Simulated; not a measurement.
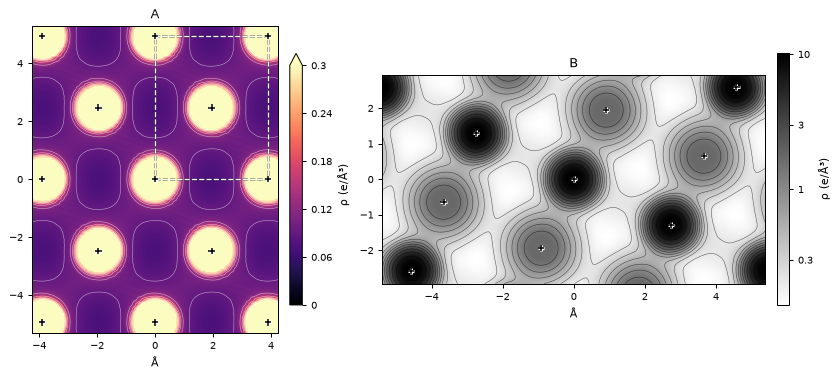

The valence electron density of 2 systems, each on a plane through atoms (crosses mark nuclei in the plane).

All numbers below come from DFT PBEsol, scalar-relativistic, plane waves, PAW.

System 1: Mg, the (101̄) plane of the conventional cell. Space group I4/mmm; a cell that goes back to a database of computed crystals (as listed there, or changed since), not necessarily the ambient phase.

```
Mg
1.0
     3.90594    0.00000    0.00000
     0.00000    3.90594    0.00000
     0.00000    0.00000    3.03453
Mg
2
Direct
  0.00000 0.00000 0.00000
  0.50000 0.50000 0.50000
```

System 2: TiC, the (11̄0) plane of the calculation cell. Space group Fm-3m; computed without spin polarisation.

```cif
data_structure
_symmetry_space_group_name_H-M 'P 1'
_symmetry_Int_Tables_number 1
_cell_length_a 3.0356
_cell_length_b 3.0356
_cell_length_c 10.0679
_cell_angle_alpha 98.671
_cell_angle_beta 98.671
_cell_angle_gamma 60.000
_cell_volume 79.12
loop_
_atom_site_label
_atom_site_type_symbol
_atom_site_fract_x
_atom_site_fract_y
_atom_site_fract_z
_atom_site_occupancy
Ti1 Ti 0.25000 0.25000 0.75000 1
Ti2 Ti 0.50000 0.50000 0.50000 1
Ti3 Ti 0.00000 0.00000 0.00000 1
Ti4 Ti 0.75000 0.75000 0.25000 1
C1 C 0.87500 0.87500 0.62500 1
C2 C 0.12500 0.12500 0.37500 1
C3 C 0.62500 0.62500 0.87500 1
C4 C 0.37500 0.37500 0.12500 1
```

Which map belongs to which system?

Answer. Panel A is system 1, Mg: the plane holds Mg. Mg–Mg (3.15 Å): the density is about 0.1 e/Å³ at the midpoint. Panel B is system 2, TiC: the plane holds Ti and C. Ti–C (2.15 Å): the density is about 0.53 e/Å³ at the midpoint.

Of two timed runs behind this (PBEsol single point), the shorter needed 22 s of wall time and the longer 2.8 min, on 1 to 2 threads of Arm Neoverse N1. Launch command of the longer: `dft run input.yaml --threads 2 --pin off --max-ram 4096MiB --backend cpu --events-out ev --progress --plain --runs-dir out`. The hosts were shared with other jobs. The program was a development build.
